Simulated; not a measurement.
# MnHg (P4/mmm): further runs

The runs below take MnHg through band structure, with PBE.

Program: an electronic-structure code. These are calculated values, not measurements. Logs are shortened: lines on timing, memory, paths and dates and some standing lists are left out, and cuts for length are marked.

## 1. Starting point

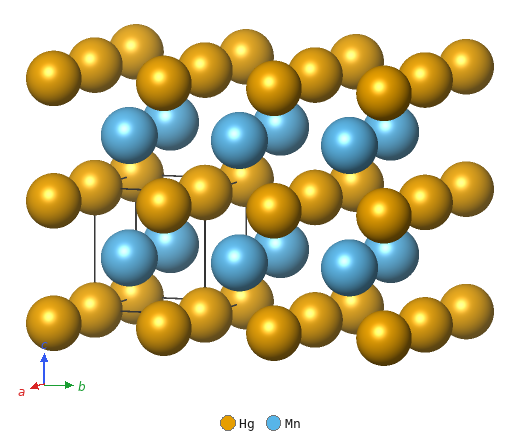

The structure, seen slightly off an axis (mercury amber, manganese blue).

## 2. Band structure, PBE, collinear spin, ferromagnetic start, 16.50 Å³/atom

Input file input.yaml:

```yaml
crystal:
  lattice:
    - [3.15648, 0.0, 0.0]
    - [0.0, 3.15648, 0.0]
    - [0.0, 0.0, 3.313]
  atoms:
    - { symbol: Hg, position: [0.0, 0.0, 0.0] }
    - { symbol: Mn, position: [0.5, 0.5, 0.5], spin: 4.0 }
hamiltonian:
  xc: pbe
  pseudopotentials: { kind: paw }
magnetization:
  spin_polarized: true
kpoints:
  mp_grid: { grid: [7, 7, 7] }
  band_path:
    path:
      - [[0.0, 0.0, 0.0], [0.0, 0.5, 0.0], [0.5, 0.5, 0.0], [0.0, 0.0, 0.0], [0.0, 0.0, 0.5], [0.0, 0.5, 0.5], [0.5, 0.5, 0.5], [0.0, 0.0, 0.5]]
      - [[0.0, 0.5, 0.0], [0.0, 0.5, 0.5]]
      - [[0.5, 0.5, 0.0], [0.5, 0.5, 0.5]]
    npoints: 14
scf:
  occupations: { method: fermi_dirac, width: 0.05 }
  n_extra_bands: 6
output:
  forces: true
  stress: true
  eigenvalues: true
  fatbands: true
```

Potentials or basis: built-in PAW.

On the command line:

```sh
> dft run input.yaml --threads 2 --pin off --max-ram 5632MiB --backend cpu --events-out ev --progress --plain --runs-dir out
```

The log of the run:

```text
Warning: RAYON_NUM_THREADS=2 ignored (pool sized by the plan → 2); use --threads N
scf.n_extra_bands = 6 over 18 filled bands (N_el = 35.0): the run solves 24 bands
Engine: dft, x86_64-unknown-linux-gnu
Pseudopotentials: kind: paw
Pseudopotential: Hg, paw, valence charge 20, recommended cutoff 420 eV (normal), Hg.paw
Pseudopotential: Mn, paw, valence charge 15, recommended cutoff 420 eV (normal), Mn.paw
Functional definition: PBE
  parameter kappa = 0.804
  parameter beta = 0.06672455060314922
  exchange = pbe_x(kappa = kappa, mu = beta*pi^2/3)
  correlation = pbe_c(beta = beta)
Crystal: 2 atoms, lattice volume = 33.009 Å³
Basis set: ecut = 420 eV, 659 PW (Γ), exchange–correlation on 48×48×48 points (8 copies of the dense FFT grid, shifted against one another)
Bands: 24, of which v1, the nominal top of the filled ones, is band 18 counted from 1 (17 counted from 0)
Symmetry: 16 space group operations
Space group: P4/mmm (ITA 123), of the structure as read, at distance tolerance 3.2e-5 Å
Magnetic group: BNS 123.339 (UNI 999), of the structure as read, at distance tolerance 3.2e-5 Å
k-points: 40 of 343
Non-local potential: Hg, projectors of the file, l = 0: 3, l = 1: 2, l = 2: 2, l = 3: 1
Non-local potential: Mn, projectors of the file, l = 0: 3, l = 1: 2, l = 2: 3, l = 3: 1
PAW form: soft (Blöchl's): semilocal exchange-correlation on the pseudo side does not see the compensation charge
PAW one-centre angular grid: Hg, 590 points (default); XC on 64 Gauss nodes
PAW one-centre angular grid: Mn, 590 points (default); XC on 64 Gauss nodes
Initial density: superposition of atomic densities (chi_scale 0.1, normalization cell)
Starting moments: Σ|m| = 4 μB on 1 of 2 sites
Initial wavefunctions: pseudopotential atomic-orbital guess
Functional: x = pbe(κ = 0.804, μ = 0.2195149727645171), c = pbe(β = 0.06672455060314922)
SCF iter   1: F=—  HF=-17711.190973 eV  |F-HF|=—  |Δ(HF+E_count)|=         —  Δρ=3.44e-2 (↑3.44e-2 ↓3.41e-2)  dr2=2.11e0  dr2_m=1.82e-2  M=3.775 μB ∫|m|=3.938 μB  β_m=0.30  ethr=3.10e-3  ⟨swp⟩=4.4  Hψ=6997  notcnv=0
Mixer restart at iter 1: flushing history
preconditioner: auto → Kerker (q_TF=auto, 2.755 Å⁻¹)  [metal: Δε(μ)=0.026 eV  Ē_g=10.507 eV  σ=0.050 eV  W_gap=0.13  n_scr=14 (ndim 8)  ℏωp=28.2 eV  f_vac=0.000  D(μ)=1.86/eV (n_scr^D=18)]
spin=Collinear: Kerker preconditioning applied to the charge; magnetization (m = ρ↑ − ρ↓) channel mixes plain (no charge-response kernel on spin).
SCF iter   2: F=—  HF=-17711.377619 eV  |F-HF|=—  |Δ(HF+E_count)|=   1.87e-1  Δρ=2.39e-2 (↑2.14e-2 ↓2.39e-2)  dr2=1.05e0  dr2_m=6.46e-3  M=3.742 μB ∫|m|=3.923 μB  β_m=0.58  ethr=3.10e-3  ⟨swp⟩=2.0  Hψ=2965  notcnv=0  defer=87
SCF iter   3: F=—  HF=-17711.523266 eV  |F-HF|=—  |Δ(HF+E_count)|=   1.46e-1  Δρ=8.70e-3 (↑6.15e-3 ↓8.70e-3)  dr2=1.07e-1  dr2_m=2.54e-3  M=3.652 μB ∫|m|=3.887 μB  β_m=0.78  ethr=3.00e-3  ⟨swp⟩=2.2  Hψ=3086  notcnv=0  defer=86
SCF iter   4: F=—  HF=-17711.498151 eV  |F-HF|=—  |Δ(HF+E_count)|=   2.51e-2  Δρ=1.08e-2 (↑1.08e-2 ↓4.63e-3)  dr2=4.33e-2  dr2_m=3.21e-3  M=3.617 μB ∫|m|=3.866 μB  β_m=0.67  ethr=3.06e-4  ⟨swp⟩=2.7  Hψ=3371  notcnv=0  defer=81
SCF iter   5: F=—  HF=-17711.498985 eV  |F-HF|=—  |Δ(HF+E_count)|=   8.34e-4  Δρ=3.24e-3 (↑1.16e-3 ↓3.24e-3)  dr2=3.31e-3  dr2_m=6.09e-4  M=3.651 μB ∫|m|=3.897 μB  β_m=0.83  ethr=1.24e-4  ⟨swp⟩=2.1  Hψ=3369  notcnv=0  defer=81
SCF iter   6: F=—  HF=-17711.502643 eV  |F-HF|=—  |Δ(HF+E_count)|=   3.66e-3  Δρ=1.36e-3 (↑6.92e-4 ↓1.36e-3)  dr2=3.08e-4  dr2_m=2.52e-4  M=3.673 μB ∫|m|=3.915 μB  β_m=0.92  ethr=9.45e-6  ⟨swp⟩=2.2  Hψ=2880  notcnv=0  defer=81
SCF iter   7: F=—  HF=-17711.502828 eV  |F-HF|=—  |Δ(HF+E_count)|=   1.85e-4  Δρ=2.64e-4 (↑2.64e-4 ↓1.73e-4)  dr2=2.16e-5  dr2_m=4.04e-6  M=3.684 μB ∫|m|=3.926 μB  β_m=0.96  ethr=8.81e-7  ⟨swp⟩=2.0  Hψ=3405  notcnv=0  defer=81
SCF iter   8: F=—  HF=-17711.502826 eV  |F-HF|=—  |Δ(HF+E_count)|=   1.71e-6  Δρ=1.24e-4 (↑3.10e-5 ↓1.24e-4)  dr2=4.07e-6  dr2_m=1.45e-6  M=3.684 μB ∫|m|=3.926 μB  β_m=0.98  ethr=6.18e-8  ⟨swp⟩=2.0  Hψ=2921  notcnv=0  defer=81
SCF iter   9: F=—  HF=-17711.502828 eV  |F-HF|=—  |Δ(HF+E_count)|=   1.64e-6  Δρ=2.24e-5 (↑9.84e-6 ↓2.24e-5)  dr2=2.81e-7  dr2_m=1.97e-8  M=3.685 μB ∫|m|=3.927 μB  β_m=0.99  ethr=1.16e-8  ⟨swp⟩=2.0  Hψ=2610  notcnv=0  defer=81
SCF iter  10: F=—  HF=-17711.502828 eV  |F-HF|=—  |Δ(HF+E_count)|=   4.26e-8  Δρ=3.91e-6 (↑3.51e-6 ↓3.91e-6)  dr2=1.78e-8  dr2_m=3.74e-10  M=3.685 μB ∫|m|=3.927 μB  β_m=0.99  ethr=8.02e-10  ⟨swp⟩=2.2  Hψ=2700  notcnv=0  defer=81
SCF iter  11: F=-17711.502828 eV  HF=-17711.502828 eV  |F-HF|=7.68e-9  |Δ(HF+E_count)|=  2.84e-10  Δρ=3.48e-6 (↑2.13e-6 ↓3.48e-6)  dr2=9.74e-9  dr2_m=2.91e-10  M=3.685 μB ∫|m|=3.927 μB  ethr=5.08e-11  ⟨swp⟩=5.4  Hψ=6912  notcnv=0
SCF 1 converged in 11 iterations: F = -17711.502828 eV  dr2 = 9.74e-9
NSCF: frozen V_eff on 129 k-points
SCF converged after 11 iterations
Magnetization: 3.6848 μB (19.3424 up, 15.6576 down)
Absolute magnetization: 3.9316 μB (∫|ρ↑−ρ↓|, with the PAW one-centre terms)
Spin contamination: 0.1235 ħ² per cell (⟨S²⟩ above its minimum at these occupations)
Per-site moments (μB) at R_I (Å): [(-0.0168494478911441, 1.1465478308562025), (3.644710850053099, 1.1465478308562025)]
Free energy (F): -17711.502828 eV
Harris-Foulkes:  -17711.502828 eV  (|F-HF|=7.68e-9)
Internal energy: -17711.487114 eV  (E = F + TS)
E sigma→0 (E₀):  -17711.494971 eV
Entropy (-TS):   -0.015714 eV (-7.857 meV/atom)
Fermi energy:    18.237533 eV
--- Per-component energies (eV) ---
  E_band       = -528.781777
  E_kinetic    = 908.420068
  E_local      = -3991.080021  (includes V_loc(G=0)·N_el)
  E_nonlocal   = 319.272768
  E_hartree    = 1694.243858
  E_xc         = -334.568509
  E_vxc        = -408.547502  (∫ρ·V_xc dr)
  E_paw        = -11247.979618  (= ΣΔE_a)
  E_vpaw       = -745.333091  (= ΣTr[D̂ρ^β])
  E_aug_tail   = 0.000977  (compensation charges beyond the density's cutoff)
  E_ewald      = -5059.796637
  E_smearing   = -0.015714  (= −TS)
  E_closure    = 0.000000  (closes the sum)
  Σ components = -17711.502828   (vs F -17711.502828, Δ=0.00e0)
--- Forces (eV/Å), atoms counted from 1 ---
  atom   1  Hg    -0.00000000     0.00000000     0.00000000
  atom   2  Mn     0.00000000     0.00000000     0.00000000
  max |Σ_I F_I| component: 9.74e-29 eV/Å
--- Stress (GPa, compression-positive) ---
       10.771321       0.000000       0.000000
        0.000000      10.771321       0.000000
        0.000000       0.000000       8.894135
  P = ⅓ Tr σ = 10.1456 GPa (101.456 kbar)
--- Band table (eV; the first three rows and the last of 80) ---
  k-point 0 ↑: bands = ["-97.4587", "-62.8681", "-45.8869", "-45.8743", "-45.8743", "-31.6641", "-31.5993", "-31.5993", "7.9435", "9.4924", "9.5587", "10.9107", "10.9107", "11.0521", "15.4419", "15.5198", "16.4982", "16.4982", "16.5162", "22.5222", "23.9466", "23.9466", "28.0257", "30.2276"]
  k-point 1 ↑: bands = ["-97.4587", "-62.8680", "-45.8892", "-45.8741", "-45.8741", "-31.6675", "-31.5991", "-31.5991", "8.2488", "9.5481", "9.7231", "10.8631", "10.8631", "11.0802", "15.3560", "15.5161", "16.3157", "16.3157", "16.4710", "20.6473", "24.5788", "24.5788", "29.4809", "30.7011"]
  k-point 2 ↑: bands = ["-97.4586", "-62.8676", "-45.8944", "-45.8737", "-45.8737", "-31.6753", "-31.5989", "-31.5989", "8.9619", "9.6795", "10.3228", "10.7574", "10.7574", "11.1448", "15.1561", "15.2616", "15.9634", "15.9634", "16.3680", "17.9917", "26.2361", "26.2361", "29.7731", "30.4962"]
  k-point 39 ↓: bands = ["-97.4232", "-58.9590", "-45.8578", "-45.8577", "-45.8551", "-27.8298", "-27.8053", "-27.8052", "9.7820", "9.8795", "9.9104", "11.5055", "11.6417", "15.4686", "16.5949", "16.6407", "20.0834", "20.1071", "20.1898", "22.1849", "23.4370", "23.5324", "25.0802", "25.4915"]
```

bands.tsv:

```text
[... 151 lines left out ...]
```

Run time: 6.9 s. Hardware: 2 threads of Intel Xeon Platinum 8259CL at 2.50GHz (Skylake/Cascade Lake), shared host; peak memory 0.42 GiB.

What came out:

```yaml
Free_energy: -17711.5028 eV
Pressure: 10.1 GPa
Band_gap_on_the_k_mesh: none (metal or under the smearing width)
Net_moment: 3.68 μB per cell
Absolute_moment: 3.93 μB per cell
Site_moments: Hg -0.02; Mn +3.64 μB
```

Caveat: spin-orbit coupling is left out, which moves the levels of the heavy elements.

## 3. Band structure, PBE, collinear spin, ferromagnetic start, 17.20 Å³/atom

input.yaml: that of step 2 with these lines changed.

```diff
@@ -2,4 +2,4 @@
   lattice:
-    - [3.15648, 0.0, 0.0]
-    - [0.0, 3.15648, 0.0]
+    - [3.22224, 0.0, 0.0]
+    - [0.0, 3.22224, 0.0]
     - [0.0, 0.0, 3.313]
@@ -28,2 +28,2 @@
   eigenvalues: true
-  fatbands: true
+  fatbands: false
```

Potentials or basis: built-in PAW.

On the command line:

```sh
> dft run input.yaml --threads 2 --pin off --max-ram 5632MiB --backend cpu --events-out ev --progress --plain --runs-dir out
```

Run time: 5.6 s. Hardware: 2 threads of Intel Xeon Platinum 8259CL at 2.50GHz (Skylake/Cascade Lake), shared host; peak memory 0.42 GiB.

Results (log left out):

```yaml
Free_energy: -17711.5747 eV
Pressure: 5.8 GPa
Band_gap_on_the_k_mesh: none (metal or under the smearing width)
Net_moment: 3.82 μB per cell
Absolute_moment: 4.07 μB per cell
Site_moments: Hg -0.02; Mn +3.78 μB
```

Caveat: spin-orbit coupling is left out, which moves the levels of the heavy elements.
